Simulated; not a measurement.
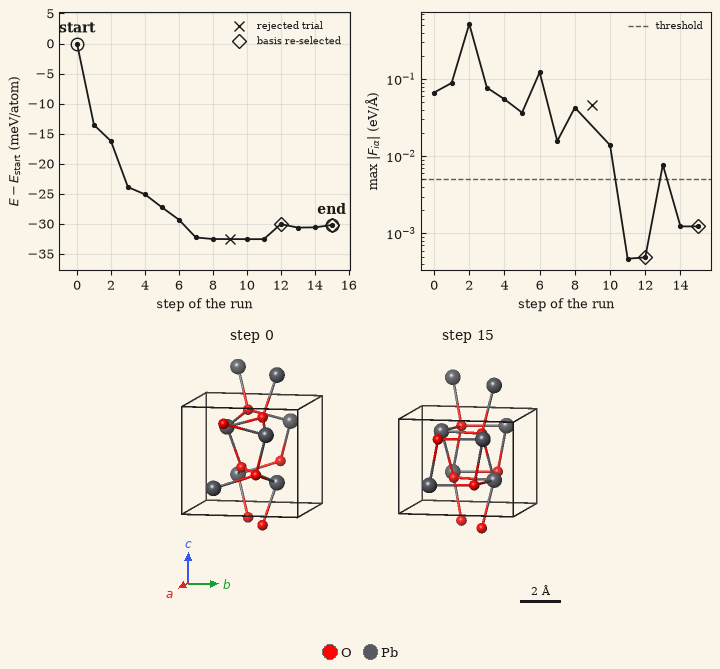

First and last geometry of a relaxation of crystalline PbO (set up in Pca2_1), with the history of the run. A ball-and-stick model of the cell of the calculation, seen slightly off an axis.

Level of theory: DFT PBE+D3(BJ), scalar-relativistic, plane waves, PAW.

Input file:
```yaml
crystal:
  lattice:
    - [5.7907904808, 0.0, 0.0]
    - [0.0, 5.9551204944, 0.0]
    - [0.0, 0.0, 5.4517004526]
  atoms:
    - { symbol: O, position: [0.115667, 0.384477, 0.86705] }
    - { symbol: O, position: [0.615667, 0.615523, 0.86705] }
    - { symbol: O, position: [0.384333, 0.384477, 0.36705] }
    - { symbol: O, position: [0.884333, 0.615523, 0.36705] }
    - { symbol: Pb, position: [0.474081, 0.278627, 0.752484] }
    - { symbol: Pb, position: [0.974081, 0.721373, 0.752484] }
    - { symbol: Pb, position: [0.525919, 0.721373, 0.252484] }
    - { symbol: Pb, position: [0.025919, 0.278627, 0.252484] }
basis:
  ecutwfc: 420
kpoints:
  mp_grid: { grid: [6, 6, 6] }
hamiltonian:
  xc: pbe
  dispersion: d3bj
scf:
  occupations: { method: gaussian, width: 0.02 }
output:
  forces: true
  stress: true
  eigenvalues: true
relax:
  adjacent_minimum: "off"
  f_tol: 0.005
  max_steps: 80
  cell: { stress_tol: 0.05 }
```

Run as
```bash
dft run input.yaml --threads 4 --pin off --max-ram 10240MiB --backend cpu --events-out ev --progress --plain --runs-dir out
```

> Read the history and describe the run.

It converged. Over 12 accepted moves (15 points after the start) the energy falls by 30.2 meV per atom. The largest force component goes from 0.067 to 0.0012 eV/Å. Pressure: −1.41 GPa at the start and −0.02 GPa at the end. The line search rejected the trial step at point 9 of the run, counted from 0. At 2 points the geometry stayed and the basis and grid were re-selected for the new cell (energy shift of 2.5 meV per atom at most each time). The largest moves relative to the cell, 0.34 Å, are those of O1, O2, O3 and O4. O2 goes along [−1 1 −2]. By element the largest moves are O 0.34 Å, Pb 0.29 Å. Cell: a 5.791 → 5.545 Å (−4.2 %), b 5.955 → 5.886 Å (−1.2 %), c 5.452 → 4.792 Å (−12.1 %). Volume −16.8 %. Near-neighbour distances that change, for instance: O1–Pb8 3.449 → 2.494 Å, O1–Pb8 (another image) 2.255 → 2.494 Å, O1–Pb5 2.257 → 2.283 Å. New bonds form: O1–Pb8 (3.45 → 2.49 Å), O2–Pb7 (3.45 → 2.49 Å), O3–Pb5 (3.45 → 2.49 Å), O4–Pb6 (3.45 → 2.49 Å). Bond angles that change, for instance: Pb6–O2–Pb7 113.1° → 96.8°, Pb5–O2–Pb7 115.0° → 99.6°, O1–Pb6–O4 95.3° → 80.4°. The space group (tolerance 0.01 Å) goes from Pca2_1 (No. 29) to Pbcm (No. 57).

Time and hardware: the PBE+D3(BJ) cell relaxation behind this (8 atoms in its input) took 3.7 min of wall time on 4 threads of Intel Xeon Platinum 8488C (Sapphire Rapids), with a peak memory of 0.83 GiB. The host was shared with other jobs. The program was a development build.
